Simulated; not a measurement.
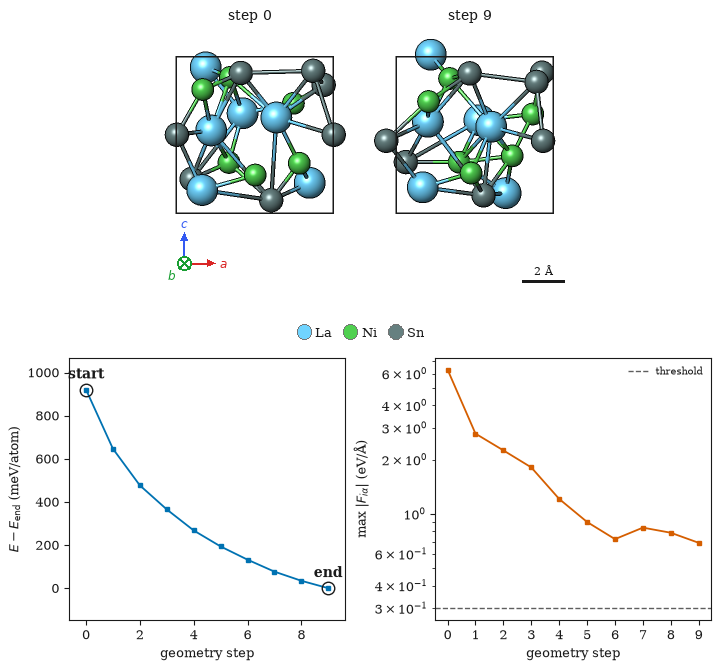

First and last geometry of a relaxation of an amorphous cell of composition LaNiSn (coarse preliminary run), with the history of the run. The picture is a ball-and-stick view of the cell of the calculation, seen along the b axis.

Computed with DFT PBEsol, scalar-relativistic, plane waves, PAW. Settings: plane-wave cutoff 420 eV; k-point mesh 1 × 1 × 1; occupations gaussian; smearing width 0.1 eV; no spin polarisation; atoms relaxed in a fixed cell; force threshold 0.3 eV/Å; at most 10 steps.

**What do the curves and the structures tell?**

The relaxation stopped without meeting its thresholds, so the last structure isn't shown to be converged. It used up its limit of 10 steps. The largest move is that of a La atom, 1.32 Å along [−3 1 −1]. Largest moves by element: La 1.32 Å, Ni 1.07 Å, Sn 1.05 Å. The lattice vectors keep their values. Near-neighbour distances that change, for instance: Ni–Sn 4.566 → 2.754 Å, La–Sn 4.969 → 3.277 Å, Sn–Sn 4.591 → 3.044 Å, La–Ni 4.410 → 2.892 Å. New near contacts form, among them: La–Ni (3.55 → 2.83 Å), La–Ni (4.05 → 3.10 Å), La–Ni (4.14 → 3.13 Å), La–Ni (4.41 → 2.89 Å). Near contacts open, among them: La–La (2.83 → 3.89 Å), La–Ni (2.84 → 3.82 Å), La–Sn (2.57 → 3.48 Å). Among the angles between lasting bonds that change: Ni–La–Sn 114.7° → 71.5°, La–Ni–Sn 156.3° → 115.5°, Sn–La–Sn 149.0° → 110.6°. After 9 geometry steps the energy has fallen by 921 meV per atom. Largest force component: 6.3 eV/Å at the start, 0.69 eV/Å at the end.

Limits of the set-up: the periodic images lie only 7.5 Å apart, so the values are limited by the cell's size; an element that often carries a moment was run without spin polarisation.

Timing: the PBEsol relaxation behind this (18 atoms in its input) lasted 17 s of wall time on 8 threads of Arm Neoverse V1, with a peak memory of 0.62 GiB. Command: `dft run input.yaml --threads 8 --pin off --max-ram 14336MiB --backend cpu --events-out ev --progress --plain --runs-dir out`. The host was shared, and the program was a development build.
